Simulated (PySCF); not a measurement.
## InTe: 7 runs along one coordinate

System: InTe (Fm-3m, 2 atoms in the cell).
Method: Kohn-Sham DFT of a periodic cell in Gaussian orbitals, PBEsol, DZVP-MOLOPT-SR/GTH-PBE, no spin polarisation (PySCF 2.14.0).

The 7 runs differ only in the geometry, by an even scaling of the cell at fixed fractional positions. The structure derives from an entry of the Crystallography Open Database.

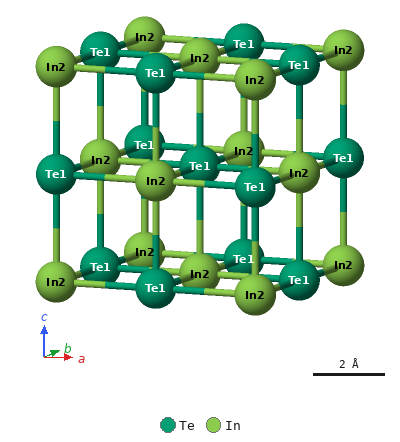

Figure 1. The structure of run 4 (ball-and-stick view of the cell 4 times as large as that of the calculation, set on its symmetry axes, seen slightly off an axis; atoms are numbered from 1 in the order of the input). An atom can appear more than once, as a periodic image.

## The input of run 4
```python
import json
import numpy as np
from pyscf.pbc import gto, scf, dft, df

cell = gto.Cell()
cell.basis = {'In': 'DZVP-MOLOPT-SR-GTH-q13', 'Te': 'DZVP-MOLOPT-SR-GTH-q6'}
cell.pseudo = {'In': 'GTH-PBE-q13', 'Te': 'GTH-PBE-q6'}
cell.fromfile('InTe.cif')
cell.ke_cutoff = 93  # hartree
cell.exp_to_discard = 0.02
cell.precision = 1e-08
cell.space_group_symmetry = True
cell.symmorphic = False
cell.max_memory = 5040  # MB
cell.verbose = 4
cell.build()

res = {}
kpts = cell.make_kpts([2, 2, 2], space_group_symmetry=True, time_reversal_symmetry=True)
cell.space_group_symmetry = False  # the mesh holds the operations; no search on the supercells of the integral code
mf = dft.KRKS(cell, kpts, xc='pbesol')
mf = mf.multigrid_numint()
mf = mf.smearing(sigma=0.00183747, method='fermi')  # hartree
mf.conv_tol = 1e-07
mf.max_cycle = 60

mf.kernel()
res.update(converged=bool(mf.converged), e_tot=mf.e_tot, nelec=cell.nelectron, nao=cell.nao, mesh=list(map(int, cell.mesh)), a=cell.lattice_vectors().tolist(), coords=cell.atom_coords().tolist(),
           mo_energy=[np.real(x).tolist() for x in mf.mo_energy], mo_occ=[np.real(x).tolist() for x in mf.mo_occ])
res.update(e_free=mf.e_free, e_zero=mf.e_zero)
res.update(kpts=kpts.kpts_scaled_ibz.tolist(), weights=kpts.weights_ibz.tolist())
res['parts'] = {k: float(np.real(v)) for k, v in mf.scf_summary.items() if np.isscalar(v)}
json.dump(res, open('results.json', 'w'))
if not mf.converged:
    raise SystemExit('SCF not converged')

print('levels (eV)')
for i, kp in enumerate(res['kpts'][:40]):
    print('k %7.4f %7.4f %7.4f  ' % tuple(kp), ' '.join('%.3f' % (x * 27.211386) for x in res['mo_energy'][i][:15]))

mf = mf.to_khf()  # unfold to the whole mesh
kpts = mf.kpts
# Mulliken populations
dm, s = np.asarray(mf.make_rdm1()), np.asarray(mf.get_ovlp())
sites = cell.aoslice_by_atom()[:, 2:]
tot = np.einsum('kij,kji->i', dm, s).real / len(kpts)
res['mulliken'] = [cell.atom_charge(i) - tot[a0:a1].sum() for i, (a0, a1) in enumerate(sites)]
print('Mulliken charges', np.round(res['mulliken'], 5))
res['done'] = True
json.dump(res, open('results.json', 'w'))
```

## File InTe.cif of run 4
```
data_InTe
_cell_length_a 4.35577777
_cell_length_b 4.35577777
_cell_length_c 4.35577777
_cell_angle_alpha 60.00000000
_cell_angle_beta 60.00000000
_cell_angle_gamma 60.00000000
_space_group_name_H-M_alt 'P1'
_space_group_name_Hall 'P 1'
_space_group_IT_number 1
loop_
_space_group_symop_operation_xyz
'x,y,z'
loop_
_atom_site_label
_atom_site_type_symbol
_atom_site_symmetry_multiplicity
_atom_site_Wyckoff_symbol
_atom_site_fract_x
_atom_site_fract_y
_atom_site_fract_z
_atom_site_occupancy
Te1 Te 1 a 0.5000000000 0.5000000000 0.5000000000 1
In1 In 1 a 0.0000000000 0.0000000000 0.0000000000 1
```

Command:
```bash
OMP_NUM_THREADS=4 python -u run.py > log
```

Lattice vectors (Å) and fractional positions of run 4:
```
   0.000000    3.080000    3.080000
   3.080000    0.000000    3.080000
   3.080000    3.080000    0.000000
Te  0.500000  0.500000  0.500000
In  0.000000  0.000000  0.000000
```

Run 6 has the same physical settings and fractional positions; its lattice vectors (Å) are:
```
   0.000000    3.120531    3.120531
   3.120531    0.000000    3.120531
   3.120531    3.120531    0.000000
```

## Results, with one run withheld

```csv
run,volume per atom (Å³),"free energy per atom, from the lowest run given (meV)"
1,27.465,170.99
2,28.049,127.25
3,28.634,90.49
4,29.218,59.99
5,29.802,35.11
6,30.387,?
7,30.971,0.00
```

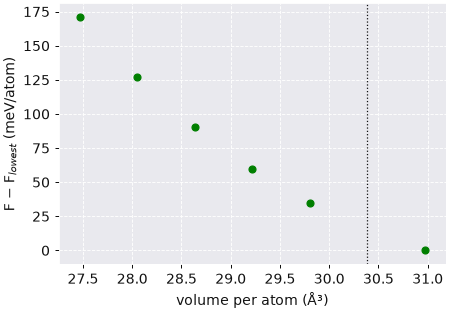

Figure 2. Free energy per atom of the runs given; the dotted line marks run 6.

What should run 6 give?

A cubic polynomial in V^(−2/3) (the Birch–Murnaghan form), fitted to the 6 runs given, misses them by at most 0.02 meV per atom. With x = V^(−2/3) − 0.10598 Å⁻², it reads F = 71.473 + 20981 x + 1.1969e+06 x² + 4.9069e+06 x³ (meV per atom). At run 6 it gives 15.27 meV per atom, and the run itself gives 15.07. The fit has no minimum inside this range.

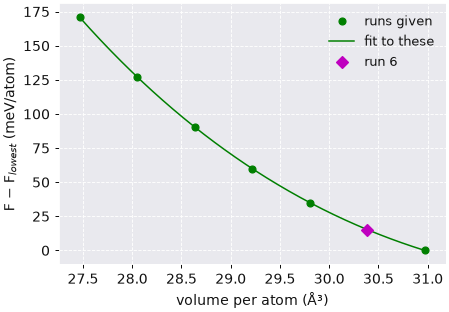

Figure 3. The fit and the withheld run.

## Output, shortened to warnings, some set-up lines, iterations and results (run 6)
```
k-points in IBZ                         weights
[...]
cycle= 1 E= -64.3584653566461  delta_E= 0.00826  |g|= 0.163  |ddm|= 4.38
cycle= 2 E= -64.3588547125605  delta_E= -0.000389  |g|= 0.157  |ddm|= 0.873
cycle= 3 E= -64.3634449234219  delta_E= -0.00459  |g|= 0.0078  |ddm|= 0.453
cycle= 4 E= -64.3634597852394  delta_E= -1.49e-05  |g|= 0.000767  |ddm|= 0.0311
cycle= 5 E= -64.363459930033  delta_E= -1.45e-07  |g|= 3.98e-05  |ddm|= 0.00297
cycle= 6 E= -64.3634599303434  delta_E= -3.1e-10  |g|= 1.57e-07  |ddm|= 0.000123
    sigma = 0.00183747  Optimized mu = 0.293423200586  entropy = 9.16542154898e-08
nelec by numeric integration = 19.000000000062354
    Total E(T) = -64.3634599303422  Free energy = -64.3634599305106  E0 = -64.3634599304264
Extra cycle  E= -64.3634599303422  delta_E= 1.15e-12  |g|= 1.13e-07  |ddm|= 1.07e-06
converged SCF energy = -64.3634599303422
levels (eV)
k  0.0000  0.0000  0.0000   -6.948 -6.948 -6.932 -6.932 -6.932 -4.074 5.498 6.666 6.666 6.666 13.336 13.336 13.336 14.108 14.108
k  0.5000  0.5000  0.0000   -7.079 -6.948 -6.932 -6.895 -6.895 -2.317 2.962 3.680 4.969 4.969 11.042 14.960 14.960 16.056 18.838
k  0.5000  0.5000  0.5000   -6.972 -6.972 -6.932 -6.906 -6.906 -2.870 1.052 6.952 6.952 8.982 9.734 9.734 10.018 18.300 18.300
Mulliken charges [ 0.03269 -0.03269]
```

Notes: Points of doubt noted for this run: coarse mesh. The k-point mesh may be coarse for a cell of this size, so the results may not be converged.

Timing: 7 timed runs behind this (inputs of 2 atoms) took 2.6 to 3.5 min of wall time each (median 3.1 min), on 4 threads of Arm Neoverse V1. The hosts were shared with other jobs.
